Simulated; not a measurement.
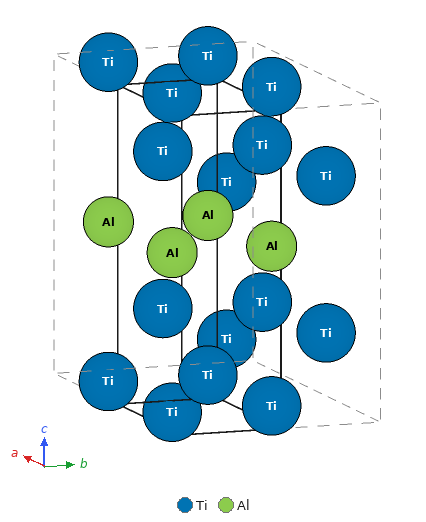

This spheres-only model is shown from a general direction. The structure is repeated 2×2×1 times; solid lines mark one conventional unit cell.

Ti₃Al, space group P-6m2 (No. 187), a = 2.81 Å, b = 2.81 Å, c = 9.70 Å, α = 90.00°, β = 90.00°, γ = 120.00°.

Theory: DFT PBE, scalar-relativistic, plane waves, PAW. Numerical settings: plane-wave cutoff 420 eV, an 18×18×6 k-point grid, Gaussian smearing of 0.1 eV, no spin polarisation.

Question: What is the electronic character?

Answer: No gap: in this calculation bands cross the Fermi level.

Question: Under what pressure is the structure?

Answer: The computed pressure is 3.3 GPa (compressed: it would expand). The stress isn't hydrostatic: its largest component is 7.1 GPa in size.

The structure was taken from a structure listed in the Materials Project. The cell was then strained or its atoms displaced on purpose. It was run through an electronic-structure code as a DFT input.

Cost: the PBE single point behind this (4 atoms in its input) took 40 s of wall time on one thread (processor not recorded). Launch command: `dft run input.yaml --threads 1 --pin off --max-ram 1331MiB --backend cpu --events-out ev --progress --plain --runs-dir out`. The program was a development build.
